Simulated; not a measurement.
Run report: WO$_{3}$, geometry relaxation

The run: geometry relaxation of WO$_{3}$ (Pm-3m, 4 atoms in the cell). Method and program: DFT PBEsol, scalar-relativistic, plane waves, PAW, no spin polarisation.

The structure derives from a Materials Project entry.

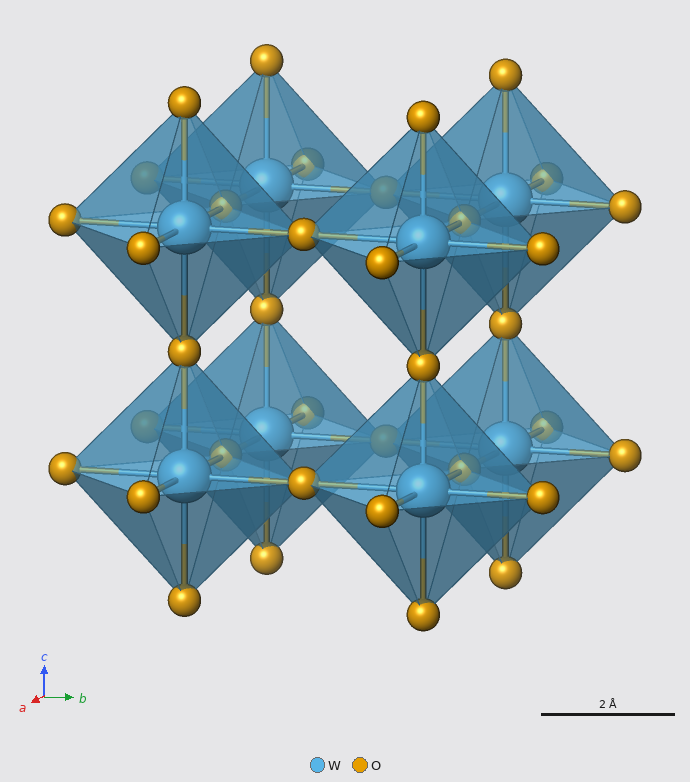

Fig. 1: The structure as given in the input (polyhedral view of the cell of the calculation, seen slightly off an axis; polyhedra are completed across the faces of the cell).

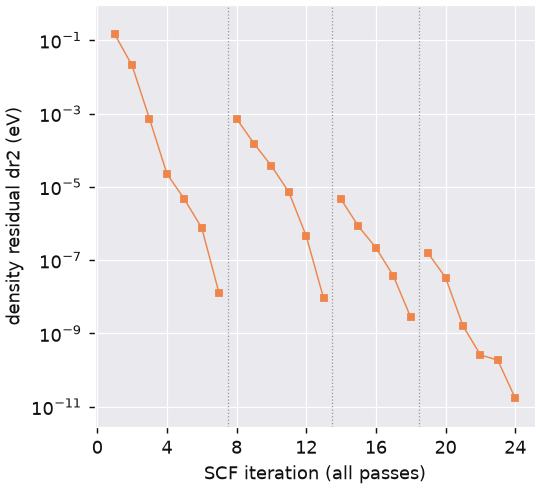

Fig. 2: Convergence of the self-consistent field: density residual dr2 against the SCF iteration. The dotted lines part the SCF passes of the relaxation: geometry steps, rejected trials and re-solves on a re-selected basis. The passes take 7, 6, 5 and 6 iterations.

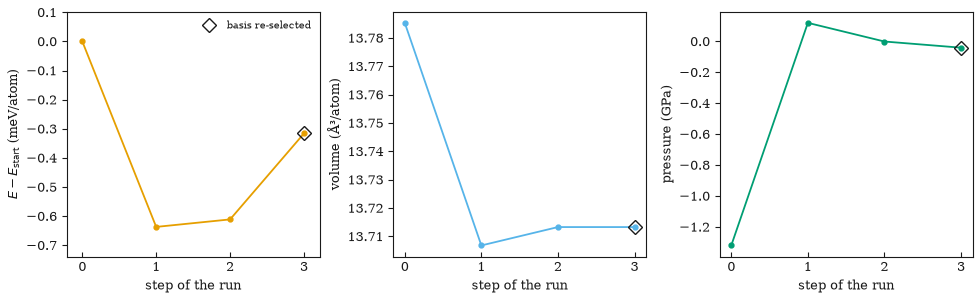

Fig. 3: Progress of the relaxation, step by step (the first geometry is step 0 here and step 1 in the log). After 2 geometry steps the energy has fallen by 0.6 meV per atom. All forces vanish by symmetry, so only the cell relaxes. The pressure goes from −1.32 to −0.04 GPa. No atom moves by more than 0.005 Å relative to the cell. A last SCF at the same geometry on a re-selected plane-wave basis shifts the energy by +0.3 meV per atom.

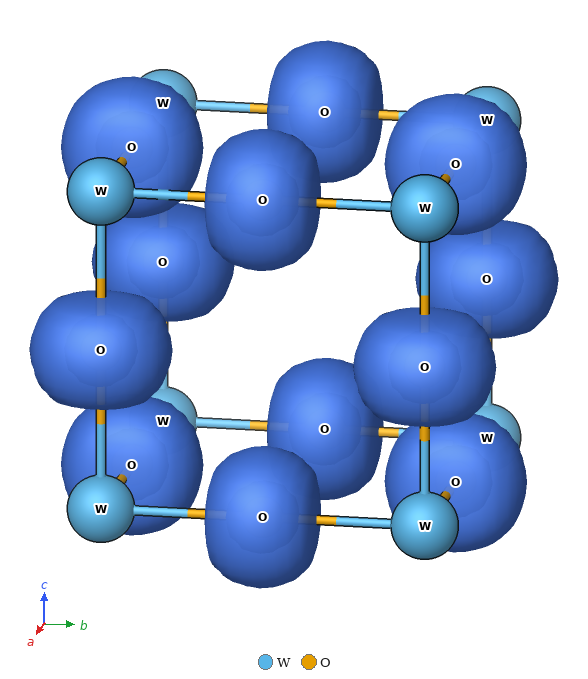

Fig. 4: Isosurface of the electron localisation function at 0.75 (blue), seen slightly off an axis. Only the valence region is drawn (cores and ρ < 0.01 e/Å³ removed). Sticks mark near contacts. The outline is the cell set on symmetry axes. Along the contacts the grid gives the following. W–O (1.90 Å): the ELF peaks at about 0.80 in the valence shell of O, 0.6 Å from its nucleus, and drops to about 0.25 between the two atoms. Core electrons are frozen (PAW), so the fields are smoothed inside the atomic spheres.

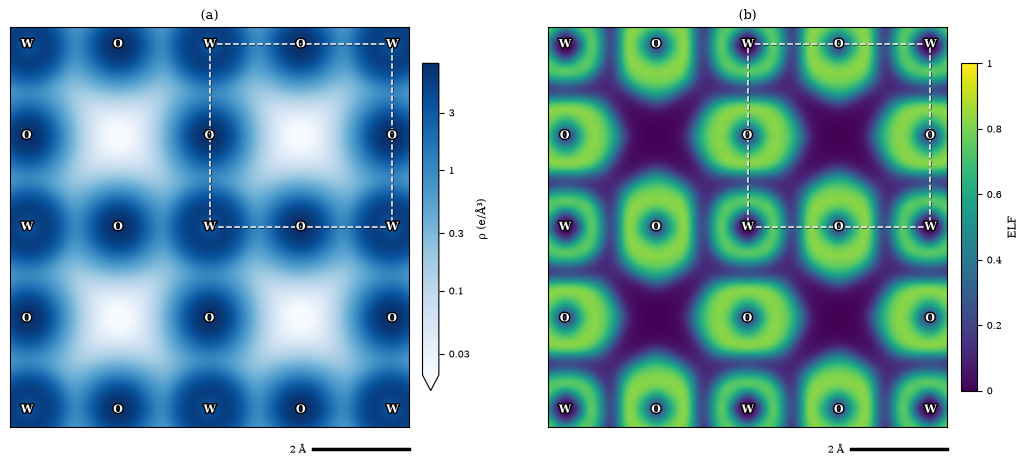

Fig. 5: (a) valence pseudo-density; (b) electron localisation function on the (100) plane of the conventional cell. The plane passes through W and O nuclei. W–O (1.90 Å): ρ at the midpoint is about 1.1 e/Å³; the ELF peaks at about 0.80 in the valence shell of O, 0.6 Å from its nucleus, and drops to about 0.25 between the two atoms. Away from the nuclei the density in this plane falls to 0.02 e/Å³ at its lowest. The strong features right at W lie inside the PAW spheres (semicore, d or f shells) and say nothing about bonding.

The input and output of the run follow.

### Input
```yaml
crystal:
  lattice:
    - [3.80620475, 0.0, 0.0]
    - [0.0, 3.80620475, 0.0]
    - [0.0, 0.0, 3.80620475]
  atoms:
    - { symbol: W, position: [0.0, 0.0, 0.0] }
    - { symbol: O, position: [0.0, 0.0, 0.5] }
    - { symbol: O, position: [0.0, 0.5, 0.0] }
    - { symbol: O, position: [0.5, 0.0, 0.0] }
basis:
  ecutwfc: 420
kpoints:
  mp_grid: { grid: [10, 10, 10] }
hamiltonian:
  xc: pbesol
scf:
  occupations: { method: gaussian, width: 0.02 }
output:
  forces: true
  stress: true
  eigenvalues: true
  write_density: true
  write_potential: true
  elf: true
  volumetric_format: npy
relax:
  adjacent_minimum: "off"
  f_tol: 0.005
  max_steps: 80
  cell: { stress_tol: 0.05 }
```

Launched with:
```bash
dft run input.yaml --threads 2 --pin off --max-ram 5120MiB --backend cpu --events-out ev --progress --plain --runs-dir out
```

### The program's output
```
Engine: dft, x86_64-unknown-linux-gnu
Pseudopotentials: kind: paw
Pseudopotential: W, paw, valence charge 14, recommended cutoff 420 eV (normal), W.paw
Pseudopotential: O, paw, valence charge 6, recommended cutoff 420 eV (normal), O.paw
Functional definition: PBEsol
  exchange = pbesol_x
  correlation = pbesol_c
Crystal: 4 atoms, lattice volume = 55.141 Å³
Basis set: ecut = 420 eV, 1045 PW (Γ), exchange–correlation on 54×54×54 points (8 copies of the dense FFT grid, shifted against one another)
Bands: 20, of which v1, the nominal top of the filled ones, is band 16 counted from 1 (15 counted from 0)
Symmetry: 48 space group operations
Space group: Pm-3m (ITA 221), of the structure as read, at distance tolerance 3.8e-5 Å
k-points: 56 of 1000
Non-local potential: W, projectors of the file, l = 0: 3, l = 1: 2, l = 2: 2, l = 3: 1
Non-local potential: O, projectors of the file, l = 0: 2, l = 1: 2, l = 2: 1
PAW form: soft (Blöchl's): semilocal exchange-correlation on the pseudo side does not see the compensation charge
PAW frozen core: W, regenerated for the run's functional, and the local potential with it (the file was generated under x = pbe(κ = 0.804, μ = 0.2195149727645171), c = pbe(β = 0.06672455060314922))
PAW frozen core: O, regenerated for the run's functional, and the local potential with it (the file was generated under x = pbe(κ = 0.804, μ = 0.2195149727645171), c = pbe(β = 0.06672455060314922))
PAW one-centre angular grid: W, 590 points (default); XC on 64 Gauss nodes
PAW one-centre angular grid: O, 110 points (default); XC on 64 Gauss nodes
Initial density: superposition of atomic densities (neutral atoms: chi_scale 0, normalization atom), corrected by the library's trained network
Initial wavefunctions: pseudopotential atomic-orbital guess
Functional: x = pbesol(κ = 0.804, μ = 0.12345679012345678), c = pbesol(β = 0.046)
SCF iter   1: F=—  HF=-11940.153226 eV  |F-HF|=—  |Δ(HF+E_count)|=         —  Δρ=1.75e-2  dr2=1.47e-1  ethr=1.77e-3  ⟨swp⟩=6.2  Hψ=5667  notcnv=0
preconditioner: auto → Resta (q_TF=auto, 2.492 Å⁻¹)  ε∞=5.8  [insulator: Δε(μ)=0.326 eV  Ē_g=11.161 eV  σ=0.020 eV  W_gap=1.00  n_scr=18 (ndim 8)  ℏωp=24.5 eV  f_vac=0.201  D(μ)=0.00/eV (n_scr^D=0)  ε∞_Penn≈5.8]
SCF iter   2: F=—  HF=-11940.126075 eV  |F-HF|=—  |Δ(HF+E_count)|=   2.72e-2  Δρ=6.36e-3  dr2=2.05e-2  ethr=4.58e-4  ⟨swp⟩=2.3  Hψ=2251  notcnv=0
SCF iter   3: F=—  HF=-11940.122029 eV  |F-HF|=—  |Δ(HF+E_count)|=   4.05e-3  Δρ=1.64e-3  dr2=7.21e-4  ethr=6.41e-5  ⟨swp⟩=2.0  Hψ=1848  notcnv=0
SCF iter   4: F=—  HF=-11940.121979 eV  |F-HF|=—  |Δ(HF+E_count)|=   4.98e-5  Δρ=1.98e-4  dr2=2.28e-5  ethr=2.25e-6  ⟨swp⟩=2.0  Hψ=2189  notcnv=0
SCF iter   5: F=—  HF=-11940.121512 eV  |F-HF|=—  |Δ(HF+E_count)|=   4.67e-4  Δρ=6.64e-5  dr2=4.63e-6  ethr=7.13e-8  ⟨swp⟩=2.9  Hψ=2175  notcnv=0
SCF iter   6: F=—  HF=-11940.121514 eV  |F-HF|=—  |Δ(HF+E_count)|=   2.28e-6  Δρ=2.51e-5  dr2=7.60e-7  ethr=1.45e-8  ⟨swp⟩=2.7  Hψ=1993  notcnv=0
SCF iter   7: F=-11940.121516 eV  HF=-11940.121516 eV  |F-HF|=4.52e-8  |Δ(HF+E_count)|=   1.57e-6  Δρ=5.02e-6  dr2=1.23e-8  ethr=3.13e-10  ⟨swp⟩=7.9  Hψ=8149  notcnv=0
SCF 1 converged in 7 iterations: F = -11940.121516 eV  dr2 = 1.23e-8
  greatest PAW one-centre occupation: 1.000 electrons in one spin orbital (limit 2), on the W atom at site 0 (counted from 0), in its partial waves of l = 0
relax step   1: F+E_penalty+E_count = -11940.12151585 eV  Δ(F+E_penalty+E_count) = +0.000e0 eV  max|allowed force component| = 3.336e-29 eV/Å  Δτ_max = 0.0000 Å  P = -1.320 GPa  Ω = 55.141 Å³  (7 SCF iters, dr2 threshold 1.00e-7 eV, accepted)
Crystal: 4 atoms, lattice volume = 54.827 Å³
Initial density: handed on by an earlier stage of this run
Initial wavefunctions: those handed on with the density
iter 1 solved again at ethr=2.80e-6 eV; its pass at ethr=3.10e-3 eV (dr2=8.94e-4 eV) is discarded
SCF iter   1: F=—  HF=-11940.124752 eV  |F-HF|=—  |Δ(HF+E_count)|=         —  Δρ=1.29e-3  dr2=7.24e-4  ethr=2.80e-6  ⟨swp⟩=2.5  Hψ=7163  notcnv=0
preconditioner: auto → Resta (q_TF=auto, 2.494 Å⁻¹)  ε∞=5.7  [insulator: Δε(μ)=0.592 eV  Ē_g=11.344 eV  σ=0.020 eV  W_gap=1.00  n_scr=18 (ndim 8)  ℏωp=24.6 eV  f_vac=0.192  D(μ)=0.00/eV (n_scr^D=0)  ε∞_Penn≈5.7]
SCF iter   2: F=—  HF=-11940.124578 eV  |F-HF|=—  |Δ(HF+E_count)|=   1.74e-4  Δρ=4.74e-4  dr2=1.52e-4  ethr=2.26e-6  ⟨swp⟩=2.0  Hψ=1777  notcnv=0
SCF iter   3: F=—  HF=-11940.124066 eV  |F-HF|=—  |Δ(HF+E_count)|=   5.11e-4  Δρ=2.28e-4  dr2=3.73e-5  ethr=4.74e-7  ⟨swp⟩=2.0  Hψ=1203  notcnv=0
SCF iter   4: F=—  HF=-11940.124061 eV  |F-HF|=—  |Δ(HF+E_count)|=   5.19e-6  Δρ=8.35e-5  dr2=7.22e-6  ethr=1.17e-7  ⟨swp⟩=2.1  Hψ=1796  notcnv=0
SCF iter   5: F=—  HF=-11940.124063 eV  |F-HF|=—  |Δ(HF+E_count)|=   1.89e-6  Δρ=1.76e-5  dr2=4.54e-7  ethr=2.26e-8  ⟨swp⟩=2.3  Hψ=1728  notcnv=0
SCF iter   6: F=-11940.124064 eV  HF=-11940.124064 eV  |F-HF|=6.20e-8  |Δ(HF+E_count)|=   8.18e-7  Δρ=3.11e-6  dr2=9.02e-9  ethr=1.25e-9  ⟨swp⟩=10.7  Hψ=8319  notcnv=0
SCF 2 converged in 6 iterations: F = -11940.124064 eV  dr2 = 9.02e-9
relax step   2: F+E_penalty+E_count = -11940.12406393 eV  Δ(F+E_penalty+E_count) = -2.548e-3 eV  max|allowed force component| = 1.555e-29 eV/Å  Δτ_max = 0.0000 Å  P = +0.120 GPa  Ω = 54.827 Å³  energy of the carried Pulay correction = +1.364e-3 eV  (6 SCF iters, dr2 threshold 4.00e-7 eV, accepted)
Crystal: 4 atoms, lattice volume = 54.853 Å³
iter 1 solved again at ethr=1.76e-8 eV; its pass at ethr=3.10e-3 eV (dr2=5.64e-6 eV) is discarded
SCF iter   1: F=—  HF=-11940.124446 eV  |F-HF|=—  |Δ(HF+E_count)|=         —  Δρ=1.03e-4  dr2=4.56e-6  ethr=1.76e-8  ⟨swp⟩=3.0  Hψ=6896  notcnv=0
preconditioner: auto → Resta (q_TF=auto, 2.494 Å⁻¹)  ε∞=5.7  [insulator: Δε(μ)=0.581 eV  Ē_g=11.335 eV  σ=0.020 eV  W_gap=1.00  n_scr=18 (ndim 8)  ℏωp=24.6 eV  f_vac=0.200  D(μ)=0.00/eV (n_scr^D=0)  ε∞_Penn≈5.7]
SCF iter   2: F=—  HF=-11940.123961 eV  |F-HF|=—  |Δ(HF+E_count)|=   4.85e-4  Δρ=3.66e-5  dr2=8.37e-7  ethr=1.43e-8  ⟨swp⟩=2.0  Hψ=1819  notcnv=0
SCF iter   3: F=—  HF=-11940.123961 eV  |F-HF|=—  |Δ(HF+E_count)|=   1.57e-7  Δρ=1.89e-5  dr2=2.19e-7  ethr=2.61e-9  ⟨swp⟩=2.0  Hψ=1200  notcnv=0
SCF iter   4: F=—  HF=-11940.123961 eV  |F-HF|=—  |Δ(HF+E_count)|=   4.01e-8  Δρ=6.15e-6  dr2=3.74e-8  ethr=6.84e-10  ⟨swp⟩=2.3  Hψ=1810  notcnv=0
SCF iter   5: F=-11940.123961 eV  HF=-11940.123961 eV  |F-HF|=2.90e-9  |Δ(HF+E_count)|=   2.59e-9  Δρ=1.41e-6  dr2=2.75e-9  ethr=1.12e-10  ⟨swp⟩=8.0  Hψ=6696  notcnv=0
SCF 3 converged in 5 iterations: F = -11940.123961 eV  dr2 = 2.75e-9
relax step   3: F+E_penalty+E_count = -11940.12396053 eV  Δ(F+E_penalty+E_count) = +1.034e-4 eV  max|allowed force component| = 2.498e-30 eV/Å  Δτ_max = 0.0000 Å  P = -0.001 GPa  Ω = 54.853 Å³  energy of the carried Pulay correction = +1.251e-3 eV  (5 SCF iters, dr2 threshold 3.57e-8 eV, accepted)
Initial wavefunctions: pseudopotential atomic-orbital guess (no wavefunctions were taken with the density)
iter 1 solved again at ethr=1.08e-8 eV; its pass at ethr=3.10e-3 eV (dr2=3.46e-6 eV) is discarded
SCF iter   1: F=—  HF=-11940.123263 eV  |F-HF|=—  |Δ(HF+E_count)|=         —  Δρ=4.56e-5  dr2=1.54e-7  ethr=1.08e-8  ⟨swp⟩=4.0  Hψ=9581  notcnv=0
preconditioner: auto → Resta (q_TF=auto, 2.494 Å⁻¹)  ε∞=5.7  [insulator: Δε(μ)=0.581 eV  Ē_g=11.335 eV  σ=0.020 eV  W_gap=1.00  n_scr=18 (ndim 8)  ℏωp=24.6 eV  f_vac=0.197  D(μ)=0.00/eV (n_scr^D=0)  ε∞_Penn≈5.7]
SCF iter   2: F=—  HF=-11940.122780 eV  |F-HF|=—  |Δ(HF+E_count)|=   4.84e-4  Δρ=2.15e-5  dr2=3.34e-8  ethr=4.81e-10  ⟨swp⟩=2.9  Hψ=2093  notcnv=0
SCF iter   3: F=—  HF=-11940.122780 eV  |F-HF|=—  |Δ(HF+E_count)|=   5.63e-8  Δρ=4.07e-6  dr2=1.61e-9  ethr=1.04e-10  ⟨swp⟩=2.1  Hψ=1782  notcnv=0
SCF iter   4: F=—  HF=-11940.122780 eV  |F-HF|=—  |Δ(HF+E_count)|=   3.13e-9  Δρ=9.86e-7  dr2=2.60e-10  ethr=5.03e-12  ⟨swp⟩=2.4  Hψ=1675  notcnv=0
SCF iter   5: F=—  HF=-11940.122780 eV  |F-HF|=—  |Δ(HF+E_count)|=  3.17e-10  Δρ=6.68e-7  dr2=1.86e-10  ethr=1.00e-12  ⟨swp⟩=2.2  Hψ=1824  notcnv=0
SCF iter   6: F=-11940.122780 eV  HF=-11940.122780 eV  |F-HF|=5.28e-11  |Δ(HF+E_count)|=  5.09e-11  Δρ=1.52e-7  dr2=1.71e-11  ethr=1.00e-12  ⟨swp⟩=5.6  Hψ=5871  notcnv=0
SCF 4 converged in 6 iterations: F = -11940.122780 eV  dr2 = 1.71e-11
relax step   4: F+E_penalty+E_count = -11940.12277972 eV  Δ(F+E_penalty+E_count) = +1.181e-3 eV  max|allowed force component| = 2.514e-30 eV/Å  Δτ_max = 0.0000 Å  P = -0.041 GPa  Ω = 54.853 Å³  stress off target by 4.11e-2 GPa  SCF on the basis re-selected at this cell (its energy is not comparable with the rows above)  (6 SCF iters)
basis re-selected at this cell: Δ(F+E_penalty+E_count) = +1.181e-3 eV, ΔP = -0.040 GPa vs the last step (what re-selecting the basis moved, of the pressure what is left beyond the Pulay correction that the steps carried, after the strain that the cell walked since its last selection, with what the two solves' SCF thresholds leave and, on support functions, any second-order correction that the steps lacked; it is no measure of the basis error at this ecutwfc). This SCF's stress stands 4.11e-2 GPa from its target on what of the cell is left free (relax.cell.stress_tol is 5.00e-2 GPa) and its largest allowed force component is 2.51e-30 eV/Å (relax.f_tol is 5.00e-3 eV/Å): within both
SCF converged after 6 iterations
Free energy (F): -11940.122780 eV
Harris-Foulkes:  -11940.122780 eV  (|F-HF|=5.28e-11)
Internal energy: -11940.122780 eV  (E = F + TS)
E sigma→0 (E₀):  -11940.122780 eV
Fermi energy:    6.326303 eV
--- Per-component energies (eV) ---
  E_band       = -351.187237
  E_kinetic    = 968.837022
  E_local      = -2716.593018  (includes V_loc(G=0)·N_el)
  E_nonlocal   = 144.472772
  E_hartree    = 999.377636
  E_xc         = -480.183147
  E_vxc        = -514.140829  (∫ρ·V_xc dr)
  E_paw        = -8891.893311  (= ΣΔE_a)
  E_vpaw       = -232.526013  (= ΣTr[D̂ρ^β])
  E_aug_tail   = 0.007406  (compensation charges beyond the density's cutoff)
  E_ewald      = -1964.475796
  E_core_change = 0.327656  (= ΣΔE_core)
  E_smearing   = -0.000000  (= −TS)
  E_closure    = 0.000000  (closes the sum)
  Σ components = -11940.122780   (vs F -11940.122780, Δ=0.00e0)
--- Forces (eV/Å), atoms counted from 1 ---
  atom   1  W      0.00000000    -0.00000000     0.00000000
  atom   2  O      0.00000000     0.00000000    -0.00000000
  atom   3  O     -0.00000000     0.00000000    -0.00000000
  atom   4  O      0.00000000    -0.00000000    -0.00000000
  max |Σ_I F_I| component: 2.56e-30 eV/Å
--- Stress (GPa, compression-positive) ---
       -0.041085      -0.000000      -0.000000
       -0.000000      -0.041085      -0.000000
       -0.000000      -0.000000      -0.041085
  P = ⅓ Tr σ = -0.0411 GPa (-0.411 kbar)
--- Band table (eV; the first three rows and the last of 56) ---
  k-point 0: bands = ["-68.6533", "-32.8882", "-32.8882", "-32.8882", "-12.3620", "-11.5493", "-11.5493", "2.9238", "2.9238", "2.9238", "4.8464", "4.8464", "4.8464", "4.9963", "4.9963", "4.9963", "6.6170", "6.6170", "6.6170", "11.7246"]
  k-point 1: bands = ["-68.6533", "-32.8956", "-32.8879", "-32.8879", "-12.3102", "-11.5472", "-11.4770", "2.6021", "2.9054", "2.9054", "4.4986", "4.4986", "4.6436", "4.8154", "4.9540", "4.9540", "6.6223", "7.1510", "7.1510", "11.7259"]
  k-point 2: bands = ["-68.6533", "-32.9146", "-32.8870", "-32.8870", "-12.2050", "-11.5416", "-11.2378", "1.6247", "2.8348", "2.8348", "3.9260", "3.9260", "4.1248", "4.7375", "4.9529", "4.9529", "6.6362", "8.1410", "8.1410", "11.7291"]
  k-point 55: bands = ["-68.6527", "-32.9553", "-32.9553", "-32.9553", "-10.2076", "-10.2076", "-10.2076", "-1.1457", "-1.1457", "-0.5952", "0.5745", "0.5745", "0.5745", "6.0354", "6.0354", "6.0354", "11.5792", "11.5792", "11.5792", "15.1382"]
--- Relaxed structure (3 steps of the walk, 3 accepted, 1 SCFs on fresh bases) ---
  F+E_penalty+E_count = -11940.12277972 eV   max|allowed force component| = 2.514e-30 eV/Å   (the final SCF, on the basis selected at the relaxed cell)
  cell:  # Å, volume = 54.8531 Å³
    - [3.7995630202108353, -1.925929944387236e-34, 3.5308715647099323e-34]
    - [-1.925929944387236e-34, 3.7995630202108353, 2.407412430484045e-34]
    - [3.5308715647099323e-34, 2.407412430484045e-34, 3.7995630202108353]
  atoms:
    - { symbol: W, position: [-1.2883259423837221e-48, 9.223912072634809e-37, 4.9413814675013805e-37] }
    - { symbol: O, position: [-2.1221751798132033e-48, -1.317701724595714e-37, 0.5] }
    - { symbol: O, position: [5.543314008731214e-48, 0.5, 1.4165293540166159e-36] }
    - { symbol: O, position: [0.5, 3.953105173935641e-37, -1.6471271558305319e-37] }
```

### Trajectory as extended XYZ (Å, eV, eV/Å), 4 frames, from step=1 to step=4
```
4
Lattice="3.8062 0.0000 0.0000 0.0000 3.8062 0.0000 0.0000 0.0000 3.8062" Properties=species:S:1:pos:R:3:forces:R:3 step=1 energy=-11940.12152 pressure_GPa=-1.32
W     0.0000    0.0000    0.0000    0.0000   0.0000   0.0000
O     0.0000    0.0000    1.9031    0.0000   0.0000   0.0000
O     0.0000    1.9031    0.0000    0.0000   0.0000   0.0000
O     1.9031    0.0000    0.0000    0.0000   0.0000   0.0000
4
Lattice="3.7990 0.0000 0.0000 0.0000 3.7990 0.0000 0.0000 0.0000 3.7990" Properties=species:S:1:pos:R:3:forces:R:3 step=2 energy=-11940.12406 pressure_GPa=0.12
W     0.0000    0.0000    0.0000    0.0000   0.0000   0.0000
O     0.0000    0.0000    1.8995    0.0000   0.0000   0.0000
O     0.0000    1.8995    0.0000    0.0000   0.0000   0.0000
O     1.8995    0.0000    0.0000    0.0000   0.0000   0.0000
4
Lattice="3.7996 0.0000 0.0000 0.0000 3.7996 0.0000 0.0000 0.0000 3.7996" Properties=species:S:1:pos:R:3:forces:R:3 step=3 energy=-11940.12396 pressure_GPa=-0.00
W     0.0000    0.0000    0.0000    0.0000   0.0000   0.0000
O     0.0000    0.0000    1.8998    0.0000   0.0000   0.0000
O     0.0000    1.8998    0.0000    0.0000   0.0000   0.0000
O     1.8998    0.0000    0.0000    0.0000   0.0000   0.0000
4
Lattice="3.7996 0.0000 0.0000 0.0000 3.7996 0.0000 0.0000 0.0000 3.7996" Properties=species:S:1:pos:R:3:forces:R:3 step=4 energy=-11940.12278 pressure_GPa=-0.04
W     0.0000    0.0000    0.0000    0.0000   0.0000   0.0000
O     0.0000    0.0000    1.8998    0.0000   0.0000   0.0000
O     0.0000    1.8998    0.0000    0.0000   0.0000   0.0000
O     1.8998    0.0000    0.0000    0.0000   0.0000   0.0000
```

### Results in brief

- outcome: converged
- space group (tolerance 0.01 Å): Pm-3m (221)
- electrons treated: 32
- free energy: −11940.1228 eV
- Fermi energy: 6.326 eV
- gap on the k-point mesh: 0.58 eV
- pressure: −0.04 GPa
- final volume: 54.85 Å³
- largest force (length of the vector) at the end: under 0.001 eV/Å
- final cell: a = 3.800 Å, b = 3.800 Å, c = 3.800 Å, α = 90.00°, β = 90.00°, γ = 90.00°
- hardware: 2 threads of Intel Xeon @ 2.90GHz (Ice Lake), 64 GiB of memory available, shared host
- wall time: 7.2 s (CPU time 13 s)
- peak memory: 0.43 GiB

### Notes

Spin–orbit coupling is left out, which matters for W.
